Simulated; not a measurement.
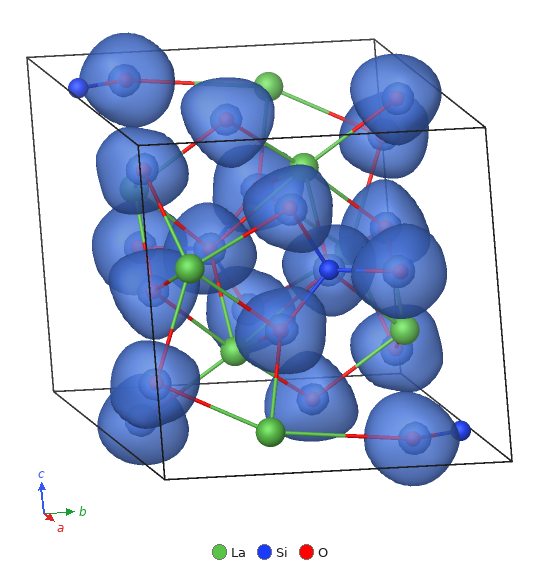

*La2SiO5. Isosurface of the electron localisation function at 0.65 (blue), seen slightly off an axis. Only the valence region is drawn (cores and ρ < 0.01 e/Å³ removed). Sticks mark near contacts.*

Space group P2₁/c; a structure from a database of computed crystals, not necessarily the ambient phase.

The calculation used DFT LDA, scalar-relativistic, plane waves, PAW.

In a PAW calculation such maps are meaningful between the atoms, not at the nuclei.

### What do the ELF domains correspond to?

The surface consists of 16 regions on O in which the atom's valence shell and bonds are merged and four regions wrapped around O (the valence shell of each), counted in one cell of 32 atoms. Regions shared between cells count once. Profiles from the grid: Si–O (1.60 Å): the ELF peaks at about 0.85 between the atoms; a polar covalent bond. La–O (2.35 Å): the ELF is about 0.25 at the midpoint; a largely ionic contact.

### Metal or insulator at this level of theory?

It is gapped, with a Kohn–Sham gap of 4.5 eV on the k-point mesh, an upper bound to the gap of this method.

Cost: the LDA single point behind this (32 atoms in its input) needed 2 min of wall time on 8 threads of Intel Xeon Platinum 8259CL (Skylake/Cascade Lake), with a peak memory of 7 GiB. The command was `dft run input.yaml --threads 8 --pin off --max-ram 22528MiB --backend cpu --events-out ev --progress --plain --runs-dir out`. The host was shared, and the program was a development build.
